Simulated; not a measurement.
```
CELL_PARAMETERS angstrom
4.98379 -5.09576 -4.16686
-4.98379 5.09576 -4.16686
4.98379 5.09576 4.16686
ATOMIC_POSITIONS crystal
N 0.24068 0.47646 0.62027
P 0.69589 0.91749 0.54523
P 0.97692 0.52698 0.29750
P 0.54319 0.42615 0.90682
P 0.02873 0.92553 0.88835
P 0.36157 0.92903 0.23237
P 0.37559 0.09510 0.05320
P 0.89411 0.62880 0.07453
P 0.04180 0.10591 0.72404
P 0.70861 0.10319 0.38565
P 0.49041 0.56799 0.70415
P 0.58704 0.02828 0.73599
P 0.15487 0.55877 0.75783
P 0.29097 0.07756 0.44403
P 0.95835 0.07990 0.09455
P 0.46119 0.56034 0.10995
P 0.80009 0.57188 0.44693
P 0.45317 0.37858 0.27254
P 0.94947 0.91075 0.26976
P 0.11653 0.39243 0.94000
P 0.80716 0.39496 0.61035
P 0.23785 0.85435 0.56701
P 0.61178 0.88192 0.92531
```

Computed without spin polarisation.

Level of theory: DFT PBE+D3(BJ), scalar-relativistic, plane waves, PAW.

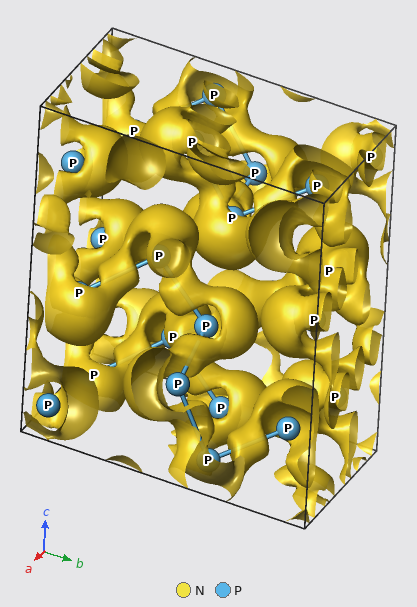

P$_{22}$N (cell with a defect). Isosurface of the ELF at 0.75 (yellow), seen slightly off an axis. Core shells and regions of very low density are left out. Sticks mark near contacts.

Core electrons are frozen (PAW), and the valence fields are smoothed inside the atomic spheres.

Q: Identify the bonds, lone pairs and shells in this picture.

A: The ELF exceeds this value in one region on N in which the atom's valence shell and bonds are merged and sheets that run through the cell in two directions, counted in one cell of 23 atoms. Any copies at cell faces, edges or corners count once.

Values along some short contacts:
P–N (1.66 Å): the ELF peaks at about 0.85 between the atoms. P–P (2.22 Å): the ELF peaks at about 0.90 between the atoms.

Timing: a run of the PBE+D3(BJ) relaxation behind this (23 atoms in its input) took 9.2 min of wall time on 4 threads of Intel Xeon Platinum 8259CL (Skylake/Cascade Lake), with a peak memory of 1.7 GiB. The command was `dft run input.yaml --threads 4 --pin off --max-ram 8192MiB --backend cpu --events-out ev --progress --plain --runs-dir out`. The host was shared with other jobs. The program was a development build.
